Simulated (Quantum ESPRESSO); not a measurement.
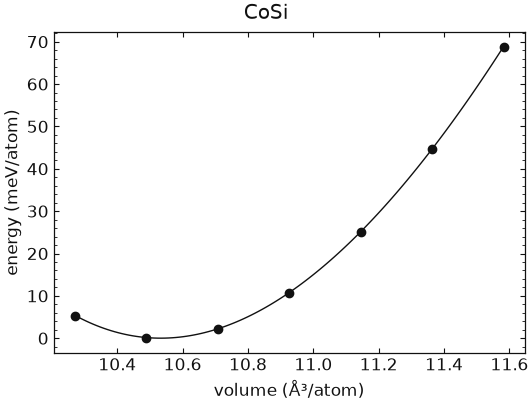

The figure shows the energy against volume for CoSi, space group P2_13 (No. 198).

Cell as given: a = 4.438 Å, b = 4.438 Å, c = 4.438 Å, α = 90.00°, β = 90.00°, γ = 90.00°; 8 atoms.

Method: plane-wave DFT, collinear spins; energies at scaled volumes of the given cell, shape and fractions fixed, counted from the fit's minimum, third-order Birch-Murnaghan fit (Quantum ESPRESSO 7.5). Level: SOGGA, collinear spin.

- k mesh: 3×3×3
- occupations: Fermi–Dirac
- smearing width: 0.05 eV
- potentials: PseudoDojo 0.4.1 SR PBE standard
- wave cutoff: 1306 eV
- density cutoff: 5225 eV

This calculation gives: equilibrium volume 10.53 Å³/atom and bulk modulus 251 GPa.

Now the level changes from SOGGA to PBE. What happens?

The equilibrium volume rises from 10.53 to 10.92 Å³/atom (+3.7 %) and the bulk modulus falls from 251 to 223 GPa (−11 %).

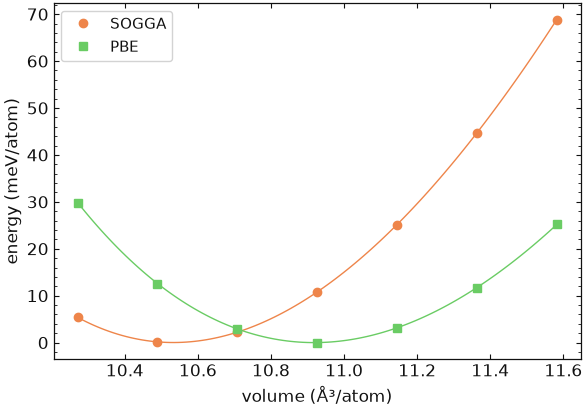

The two results together.

For SOGGA, limits of the calculation: coarse k mesh; potentials made for another functional; sogga exchange with the correlation of pbe; the atomic fractions, and in a volume scan the shape, are frozen while scaling, which makes layered, chain and framework solids too stiff.

For PBE, limits of the calculation: coarse k mesh; the atomic fractions, and in a volume scan the shape, are frozen while scaling, which makes layered, chain and framework solids too stiff.

V0 and the bulk modulus come from third-order Birch–Murnaghan fits.

Wall-clock times with 8 atoms in the input: PBE single point (7 runs), 1.8 to 2.3 min each; SOGGA single point (7 runs), 1.9 to 2.4 min each; PBE equation of state, 14 min; SOGGA equation of state, 15 min. They ran on one thread of Arm Neoverse V1 or Arm Neoverse V2. Launch command: `OMP_NUM_THREADS=1 pw.x -in pw.in > pw.out`. This isn't a like-for-like benchmark. The hosts were shared, so the times are rough.
